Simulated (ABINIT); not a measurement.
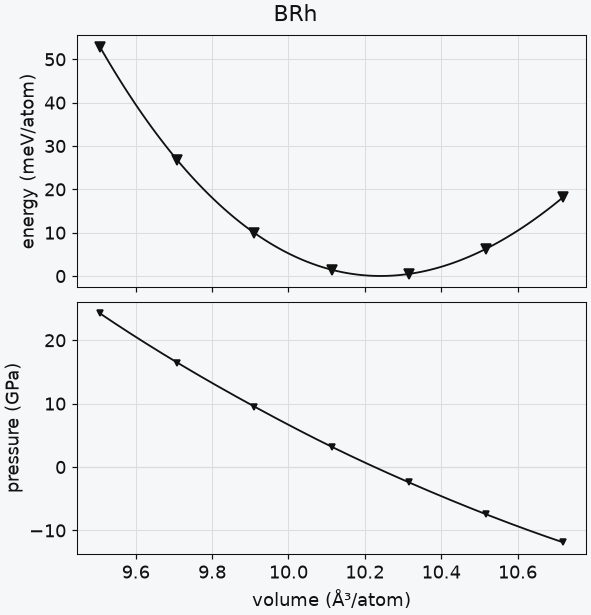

The picture above shows the energy and pressure against volume for BRh, space group P6_3/mmc (No. 194).

Starting cell:
```cif
data_structure
_symmetry_space_group_name_H-M 'P 1'
_symmetry_Int_Tables_number 1
_cell_length_a 3.3771
_cell_length_b 3.3771
_cell_length_c 4.0957
_cell_angle_alpha 90.000
_cell_angle_beta 90.000
_cell_angle_gamma 120.000
_cell_volume 40.45
loop_
_atom_site_label
_atom_site_type_symbol
_atom_site_fract_x
_atom_site_fract_y
_atom_site_fract_z
_atom_site_occupancy
Rh1 Rh 0.33333 0.66667 0.25000 1
Rh2 Rh 0.66667 0.33333 0.75000 1
B1 B 0.00000 0.00000 0.50000 1
B2 B 0.00000 0.00000 0.00000 1
```

Calculation (ABINIT 10.8.3): plane-wave DFT, no spin polarisation; energies at scaled volumes of the given cell, shape and fractions fixed, counted from the fit's minimum, third-order Birch-Murnaghan fit. Level: PBE.

```tsv
setting	value
k mesh	9×9×7
occupations	Fermi–Dirac
smearing width	0.05 eV
potentials	JTH PAW PBE v2.0
wave cutoff	435.4 eV
program settings	ecut fine grid 870.764 eV
```

> What equilibrium volume and bulk modulus follow from the curve?

A third-order Birch–Murnaghan fit gives V0 = 10.24 Å³/atom, B0 = 282 GPa and B′ = 4.2.

> Read off the course of the pressure.

It falls from 24.22 GPa at volume 9.51 Å³/atom to −11.91 GPa at 10.72 Å³/atom, and changes sign near 10.23 Å³/atom.

Limits of the calculation: pressures at fixed basis lie under the slope of the energies; the atomic fractions, and in a volume scan the shape, are frozen while scaling, which makes layered, chain and framework solids too stiff.

The computed values:

| volume (Å³/atom) | energy (meV/atom) | pressure (GPa) |
| --- | --- | --- |
| 9.51 | 52.80 | 24.22 |
| 9.71 | 26.80 | 16.47 |
| 9.91 | 9.88 | 9.52 |
| 10.11 | 1.41 | 3.19 |
| 10.32 | 0.48 | −2.43 |
| 10.52 | 6.30 | −7.47 |
| 10.72 | 18.19 | −11.91 |

Timing: the PBE equation of state behind this (4 atoms in its input) took 4 min of wall time on one thread of Arm Neoverse V1. The command was `abinit run.abi > log 2>&1`. The host was shared, so the time is rough.
